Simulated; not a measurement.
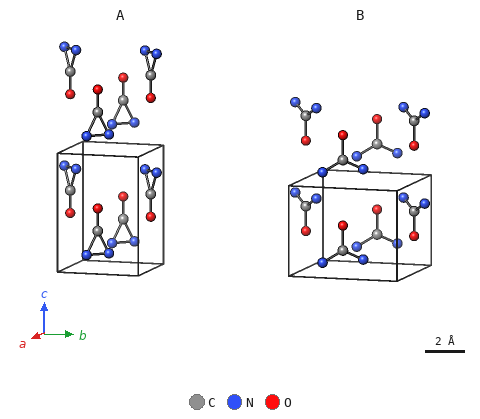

Two geometries of a crystal of CN2O (set up in P-42_1m), drawn at one scale. One is the start of a relaxation, the other its converged end. Style: ball-and-stick. Shown: the cell of the calculation, repeated 1 × 1 × 2 with one cell outlined, slightly off an axis.

Method: DFT PBE+D3(BJ), scalar-relativistic, plane waves, PAW. (plane-wave cutoff 420 eV; k-point mesh 6 × 6 × 8; occupations gaussian; smearing width 0.02 eV; collinear spin; cell and atoms relaxed; force threshold 0.005 eV/Å; at most 80 steps)

### Which one is relaxed?

Structure A is the relaxed one. After 53 accepted moves (67 points after the start) the energy has fallen by 988 meV per atom. The largest force component goes from 0.46 to 0.0013 eV/Å. Pressure: −0.98 GPa at the start and −0.01 GPa at the end. The line search rejected the trial steps at points 8, 10, 22, 29, 40, 52 of the run, counted from 0. The SCF was repeated 8 times at an unchanged geometry on a basis and grid sized afresh for the cell, which shifted the energy by 2.8 meV per atom at most. The largest moves relative to the cell, 0.30 Å, are those of C atoms. By element the largest moves are C 0.30 Å, N 0.29 Å, O 0.23 Å. The volume changes by −27.2 %, with a = b 5.935 → 4.416 Å (−25.6 %), c 4.778 → 6.280 Å (+31.4 %). Among the contacts that change: N–N 2.395 → 1.316 Å, C–O 1.316 → 1.198 Å, C–N 1.323 → 1.384 Å. New near contacts form: N–N (2.39 → 1.32 Å). Among the angles between lasting bonds that change: N–C–N 129.6° → 56.8°, N–C–O 115.2° → 151.6°. The space group stays P-42_1m (No. 113). The program noted that the starting moments weren't kept. The run took 15 min on 4 threads of Arm Neoverse V2, with other jobs on the host, peak memory 0.71 GiB.
